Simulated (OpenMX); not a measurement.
**Sc: 7 runs along one coordinate**

System: Sc (I4/mmm, 1 atom in the cell).
Method: Kohn-Sham DFT of a periodic cell, PBE, OpenMX 2013 PBE set, no spin polarisation (OpenMX 3.8.5).

The 7 runs differ only in the geometry, by an even scaling of the cell at fixed fractional positions. The structure derives from a Materials Project entry.

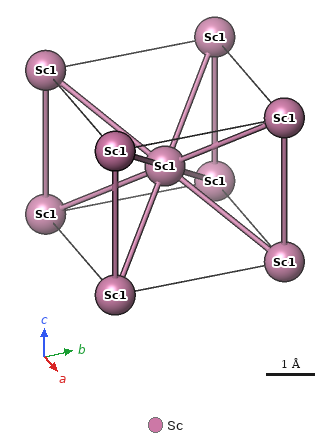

Figure 1. The structure of run 4 (ball-and-stick view of the cell 2 times as large as that of the calculation, set on its symmetry axes, seen at an oblique angle; atoms are numbered from 1 in the order of the input).

### Input of run 4
```
System.CurrrentDirectory             ./
System.Name                          Sc
DATA.PATH                            ./DFT_DATA13
level.of.stdout                      1
level.of.fileout                     0
Species.Number                       1
<Definition.of.Atomic.Species
  Sc  Sc7.0-s3p2d1           Sc_PBE13
Definition.of.Atomic.Species>

Atoms.Number                         1
Atoms.SpeciesAndCoordinates.Unit     FRAC
<Atoms.SpeciesAndCoordinates
    1  Sc    0.0000000000    0.0000000000    0.0000000000   5.500  5.500
Atoms.SpeciesAndCoordinates>

Atoms.UnitVectors.Unit               Ang
<Atoms.UnitVectors
    -1.9172054859    1.9172054859    1.7176030000
     1.9172054859   -1.9172054859    1.7176030000
     1.9172054859    1.9172054859   -1.7176030000
Atoms.UnitVectors>

scf.XcType                           GGA-PBE
scf.SpinPolarization                 off
scf.ElectronicTemperature            580.226
scf.energycutoff                     350.0
scf.maxIter                          100
scf.EigenvalueSolver                 band
scf.Kgrid                            11 11 11
scf.Mixing.Type                      rmm-diisk
scf.Init.Mixing.Weight               0.05
scf.Min.Mixing.Weight                0.001
scf.Max.Mixing.Weight                0.3
scf.Mixing.History                   25
scf.Mixing.StartPulay                8
scf.criterion                        1.0e-8
scf.stress.tensor                    on
MD.Type                              nomd
```

Command:
```bash
openmx Sc.dat -nt 1 > Sc.std
```

Run 3 has the same physical settings and fractional positions; its lattice vectors (Å) are:
```
  -1.904338    1.904338    1.706075
   1.904338   -1.904338    1.706075
   1.904338    1.904338   -1.706075
```

### Results, with one run withheld

| run | volume per atom (Å³) | free energy per atom, from the lowest run given (meV) |
| --- | --- | --- |
| 1 | 23.738 | 13.67 |
| 2 | 24.243 | 5.14 |
| 3 | 24.748 | ? |
| 4 | 25.253 | 0.00 |
| 5 | 25.758 | 2.76 |
| 6 | 26.264 | 8.71 |
| 7 | 26.769 | 17.58 |

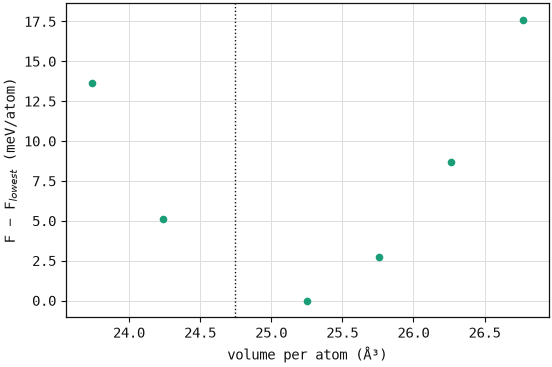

Figure 2. Free energy per atom of the runs given; the dotted line marks run 3.

Fit the runs given and predict run 3.

A cubic polynomial in V^(−2/3) (the Birch–Murnaghan form), fitted to the 6 runs given, misses them by under 0.01 meV per atom. With x = V^(−2/3) − 0.11604 Å⁻², it reads F = 0.10966 − 899.01 x + 7.2802e+05 x² − 2.6616e+06 x³ (meV per atom). At run 3 it gives 0.69 meV per atom, and the run itself gives 0.67. The fit has its minimum at 25.097 Å³ per atom, where V d²F/dV² gives 55.8 GPa. Cell shape and fractional positions are held, so this is the stiffness under even scaling; the relaxed bulk modulus wasn't computed.

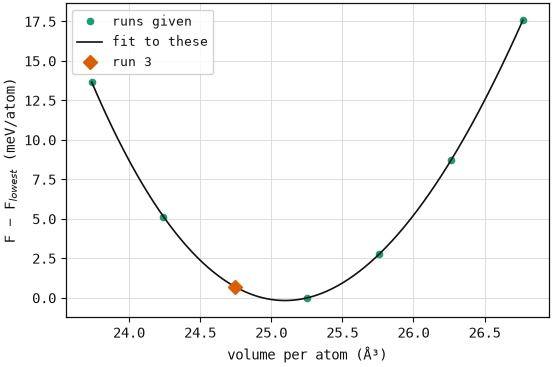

Figure 3. The fit and the withheld run.

### Some lines of the output (run 3)
```
[...]
  Cell_Volume =    167.010082415878 (Bohr^3)
        Total energy (Hartree) at MD = 1
   kloop=0
   kloop=1
   kloop=665
```

Notes: With a small basis of atomic orbitals these values can differ much from converged plane-wave results.

Cost: 7 timed runs behind this (PBE single point) took 20 to 24 s of wall time each (median 22 s), on one thread of Intel Xeon Platinum 8488C (Sapphire Rapids). The hosts were shared with other jobs, which can slow a run.
